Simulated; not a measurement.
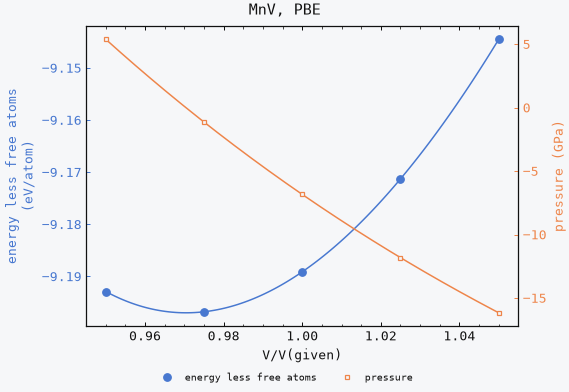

The figure shows the energy less free atoms and pressure against V/V(given) for MnV, space group Pm-3m (No. 221).

Cell as given: a = 2.900 Å, b = 2.900 Å, c = 2.900 Å, α = 90.00°, β = 90.00°, γ = 90.00°; 2 atoms.

Computed with an electronic-structure code: periodic Kohn-Sham DFT of a crystal at fixed atoms, scaled to the stated factor times the given cell; pressure positive in compression, energy less spherical unpolarised free atoms. Level: PBE, collinear spin. The state reached is without moments.

- method: all-electron LAPW
- relativity: scalar
- k mesh: 11×11×11
- occupations: Fermi–Dirac
- smearing width: 0.05 eV
- basis error target: 1 (meV/atom)
- nucleus: Gaussian

V(given) is 12.19 Å³/atom.

Tabulate the plotted points.

| V/V(given) | energy less free atoms (eV/atom) | pressure (GPa) |
| --- | --- | --- |
| 0.950 | −9.1929 | 5.4 |
| 0.975 | −9.1968 | −1.1 |
| 1.000 | −9.1891 | −6.8 |
| 1.025 | −9.1713 | −11.8 |
| 1.050 | −9.1445 | −16.2 |

Caveats: the moment on Mn can depend on the start.

Cost: 5 timed runs behind this (inputs of 2 atoms) took 34 to 45 s of wall time each (median 41 s), on one thread (processor not recorded). The program was a development build.
